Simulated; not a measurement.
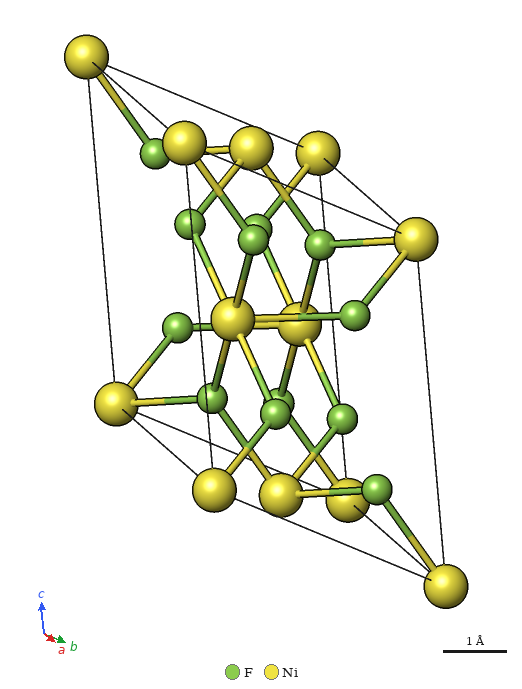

Structure drawing (ball-and-stick), viewed slightly off an axis. The cell (the run's own, in a reduced setting) is outlined; an atom on or near a face, edge or corner is repeated at each equivalent position.

```cif
data_structure
_symmetry_space_group_name_H-M 'P 1'
_symmetry_Int_Tables_number 1
_cell_length_a 5.5404
_cell_length_b 5.5404
_cell_length_c 5.5404
_cell_angle_alpha 107.786
_cell_angle_beta 107.786
_cell_angle_gamma 112.897
_cell_volume 130.57
loop_
_atom_site_label
_atom_site_type_symbol
_atom_site_fract_x
_atom_site_fract_y
_atom_site_fract_z
_atom_site_occupancy
F1 F 0.00000 0.30369 0.30369 1
F2 F 0.50000 0.80369 0.30369 1
F3 F 0.44631 0.25000 0.19631 1
F4 F 0.94631 0.75000 0.19631 1
F5 F 0.50000 0.19631 0.69631 1
F6 F 0.00000 0.69631 0.69631 1
F7 F 0.05369 0.25000 0.80369 1
F8 F 0.55369 0.75000 0.80369 1
Ni1 Ni 0.00000 0.00000 0.00000 1
Ni2 Ni 0.50000 0.50000 0.00000 1
Ni3 Ni 0.75000 0.25000 0.50000 1
Ni4 Ni 0.25000 0.75000 0.50000 1
```

Method used: unnamed code, DFT, PAW plane waves, r2SCAN. It ran with a cutoff energy of 500 eV, k-points about 0.35 Å⁻¹ apart, Fermi-Dirac smearing of 0.1 eV, collinear spins.

### Where do the moments sit, and how are they aligned?

In the lowest state found: antiferromagnetic (within this cell). Site moments: 2 Ni +1.7 μB and 2 Ni −1.7 μB. The net spin moment of the whole cell is 0.0 μB.

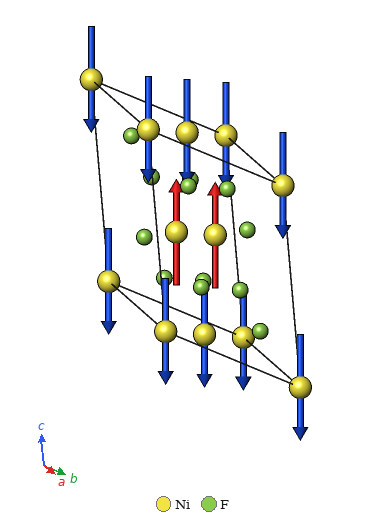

Arrows are the site magnetic moments above 0.25 μB (those induced on non-metal atoms are left out); longer means larger, and red and blue are up and down (without spin-orbit coupling the axis itself is arbitrary).

What is drawn is a structure as deposited in the Crystallography Open Database, scaled to 97.9 % of the listed volume; it hasn't been relaxed. The program was used for an electronic-structure calculation on it.

Timing: the run behind this (12 atoms in its input) took 2.7 min (wall time) on 2 threads (processor not recorded). The program was a development build.
